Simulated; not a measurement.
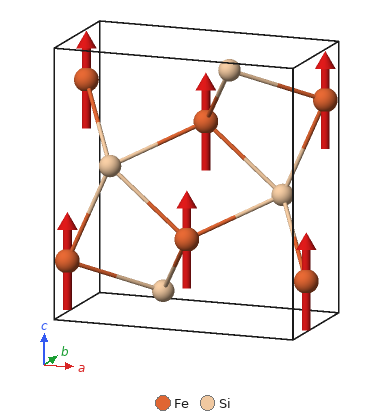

Shown here is a ball-and-stick view of the crystal, taken slightly off an axis. Thin lines show the simulation cell, with boundary atoms drawn in all their periodic places. Arrows are the site magnetic moments above 0.25 μB (those induced on non-metal atoms are left out); longer means larger, and red and blue are up and down (without spin-orbit coupling the axis itself is arbitrary).

This is the state reached for FeSi. The numbers come from DFT PBE, scalar-relativistic, plane waves, PAW, using a 420 eV plane-wave basis, k-points on an 8×12×6 grid, Gaussian smearing of 0.1 eV, collinear spins.

**What do the arrows say about the order?**

Ferromagnetic (within this cell). Site moments: 4 Fe +0.5 μB. The net spin moment of the whole cell is 1.7 μB.

Provenance: a measured structure from the Crystallography Open Database, with elements exchanged, so it need not be a known form of the compound. The geometry was optimised with DFT PBE, scalar-relativistic, plane waves, PAW.

Time and hardware: the PBE cell relaxation behind this (8 atoms in its input) took 11 min on 2 threads of Intel Xeon Platinum 8259CL (Skylake/Cascade Lake), with a peak memory of 1.2 GiB. The host was shared, and the program was a development build.
